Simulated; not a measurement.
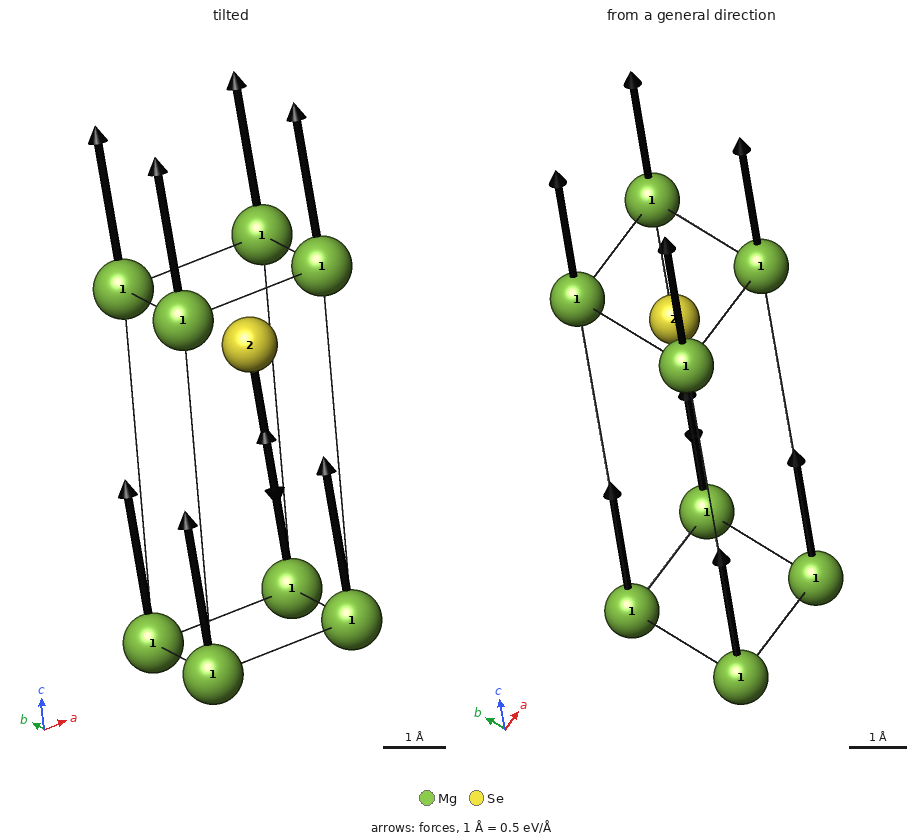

Structure drawing (spheres-only), viewed slightly off an axis and from a general direction. The cell (the run's own, in a reduced setting) is outlined; an atom on or near a face, edge or corner is repeated at each equivalent position. The arrows are the computed forces on the atoms.

System: MgSe. All computed values are from DFT LDA, scalar-relativistic, plane waves, PAW. Settings: a basis cut at 420 eV, k-points about 0.22 Å⁻¹ apart, Gaussian smearing of 0.05 eV, no spin polarisation.

**Do the forces show a relaxed structure?**

No. The atoms still feel forces of up to about 1.1 eV/Å, far above a usual threshold of 0.01 to 0.03 eV/Å.

**Which atom is furthest from force balance?**

Mg1 and Se2, about 1.1 eV/Å.

The model was built from a structure listed in the Materials Project. The cell was then strained or its atoms displaced on purpose. It was the input of a calculation with the program.

The LDA single point behind this (2 atoms in its input) took 4.5 s (wall time) on one thread (processor not recorded). Launch command: `dft run input.yaml --threads 1 --pin off --max-ram 1228MiB --backend cpu --events-out ev --progress --plain --runs-dir out`. The program was a development build.
